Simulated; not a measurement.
**WB2: band-structure calculation (part 1 of 2)**

- system: WB2 (slab, 18 atoms in the cell)
- method: DFT PBE, scalar-relativistic, plane waves, PAW, no spin polarisation

The structure derives from an entry of the Crystallography Open Database. It belongs to a series of runs on one base structure; here: bands of the relaxed slab.

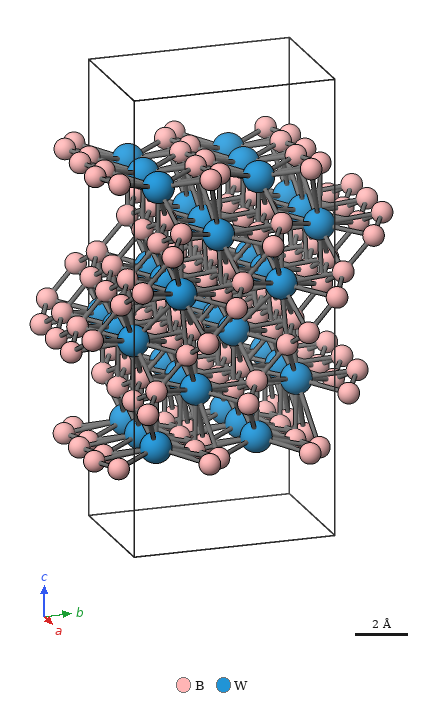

Fig. 1: The input geometry (ball-and-stick view of the 3 × 2 repeat of the cell, with the vacuum cut short, seen slightly off an axis; bonded neighbours outside the cell are drawn too).

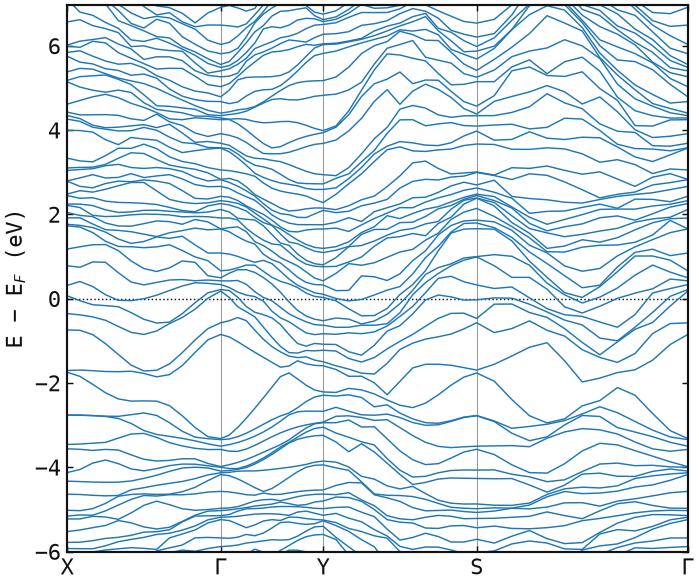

Fig. 2: Band structure along X–Γ–Y–S–Γ, with energies from the Fermi level. Bands cross the Fermi level: a metal at this level of theory.

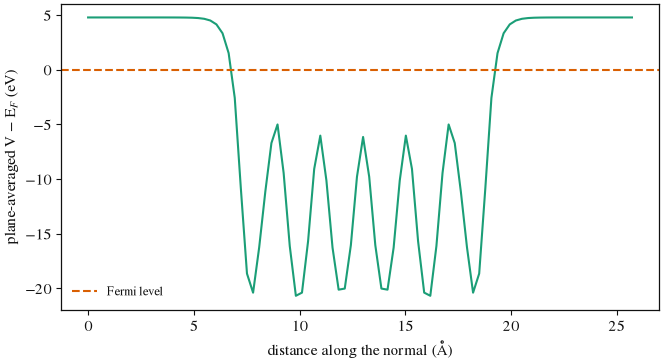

Fig. 3: Plane average of the electrostatic potential energy of an electron across the cell, from the Fermi level. The vacuum level lies 4.77 eV above the Fermi level.

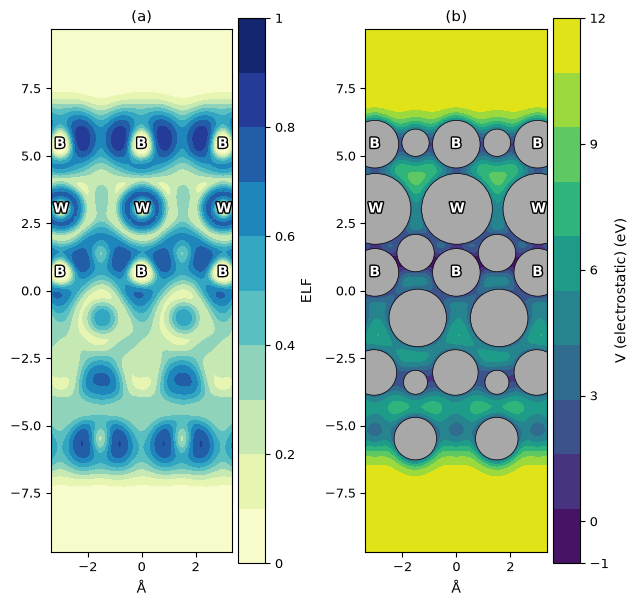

Fig. 4: (a) ELF; (b) electrostatic potential (local pseudopotential plus Hartree) felt by an electron on the (010) plane of the calculation cell, a cut from vacuum to vacuum. Grey discs, where drawn, cover atomic cores. The strong features right at W lie inside the PAW spheres (semicore, d or f shells) and say nothing about bonding. In a PAW calculation such maps are meaningful between the atoms, not at the nuclei.

The input and output of the run follow.

Input file
```yaml
crystal:
  lattice:
    - [3.0198131329, 0.0, 0.0]
    - [-1.5099065664, 4.2625281364, 0.0]
    - [0.0, 0.0, 26.0141562603]
  atoms:
    - { symbol: B, position: [0.3490261456, 0.7011252433, 0.2911838621] }
    - { symbol: W, position: [0.6354166242, 0.2708067207, 0.3086676384] }
    - { symbol: B, position: [0.9268128837, 0.8557303034, 0.289127927] }
    - { symbol: B, position: [0.0645487841, 0.1277151637, 0.3694399707] }
    - { symbol: W, position: [0.3469668252, 0.7133866415, 0.3834155569] }
    - { symbol: B, position: [0.6402166857, 0.2766927277, 0.3932642175] }
    - { symbol: B, position: [0.7768704262, 0.5577769103, 0.4464018027] }
    - { symbol: W, position: [0.0925003382, 0.1281402198, 0.4611368842] }
    - { symbol: B, position: [0.3407695583, 0.6860814392, 0.4739509274] }
    - { symbol: B, position: [0.4767437141, 0.9489457924, 0.5260491556] }
    - { symbol: W, position: [0.7250130254, 0.5068874819, 0.5388630913] }
    - { symbol: B, position: [0.0406434794, 0.0772512152, 0.5535981645] }
    - { symbol: B, position: [0.1772973933, 0.3583342859, 0.6067358374] }
    - { symbol: W, position: [0.4705462388, 0.9216386771, 0.6165846443] }
    - { symbol: B, position: [0.7529644227, 0.5073108515, 0.6305601475] }
    - { symbol: B, position: [0.8906987701, 0.7792935555, 0.7108719455] }
    - { symbol: W, position: [0.1820960728, 0.3642181681, 0.691332218] }
    - { symbol: B, position: [0.4684861619, 0.933899702, 0.7088160088] }
basis:
  ecutwfc: 420
kpoints:
  mp_grid: { grid: [12, 8, 1] }
  band_path:
    path: [[0.5, 0, 0], [0, 0, 0], [0, 0.5, 0], [0.5, 0.5, 0], [0, 0, 0]]
    npoints: 12
hamiltonian:
  xc: pbe
scf:
  occupations: { method: gaussian, width: 0.1 }
  n_extra_bands: 42
output:
  forces: true
  eigenvalues: true
  populations: true
  fatbands: true
  write_density: true
  write_potential: true
  elf: true
  volumetric_format: npy
efield:
  axis: 3
  dipole_correction: true
  ramp_width: 0.04
```

Run as:
```bash
dft run input.yaml --threads 4 --pin off --max-ram 10240MiB --backend cpu --events-out ev --progress --plain --runs-dir out
```

The program's output
```
scf.n_extra_bands = 42 over 60 filled bands (N_el = 120.0): the run solves 102 bands
Engine: dft, aarch64-unknown-linux-gnu
Pseudopotentials: kind: paw
Pseudopotential: B, paw, valence charge 3, recommended cutoff 420 eV (normal), B.paw
Pseudopotential: W, paw, valence charge 14, recommended cutoff 420 eV (normal), W.paw
Functional definition: PBE
  parameter kappa = 0.804
  parameter beta = 0.06672455060314922
  exchange = pbe_x(kappa = kappa, mu = beta*pi^2/3)
  correlation = pbe_c(beta = beta)
Crystal: 18 atoms, lattice volume = 334.855 Å³
Basis set: ecut = 420 eV, 6537 PW (Γ), exchange–correlation on 48×64×360 points (8 copies of the dense FFT grid, shifted against one another)
Bands: 102, of which v1, the nominal top of the filled ones, is band 60 counted from 1 (59 counted from 0)
Symmetry: 1 space group operations
k-points: 50 of 96 (time reversal used)
Non-local potential: B, projectors of the file, l = 0: 2, l = 1: 2, l = 2: 1
Non-local potential: W, projectors of the file, l = 0: 3, l = 1: 2, l = 2: 2, l = 3: 1
PAW form: soft (Blöchl's): semilocal exchange-correlation on the pseudo side does not see the compensation charge
PAW one-centre angular grid: B, 110 points (default); XC on 64 Gauss nodes
PAW one-centre angular grid: W, 590 points (default); XC on 64 Gauss nodes
Initial density: superposition of atomic densities (neutral atoms: chi_scale 0, normalization atom), corrected by the library's trained network
Initial wavefunctions: pseudopotential atomic-orbital guess
Functional: x = pbe(κ = 0.804, μ = 0.2195149727645171), c = pbe(β = 0.06672455060314922)
```

The PBE single point behind this (18 atoms in its input) needed 2.3 min of wall time on 4 threads of Arm Neoverse V2, with a peak memory of 2.1 GiB. The host was shared, so the time is rough. The program was a development build.
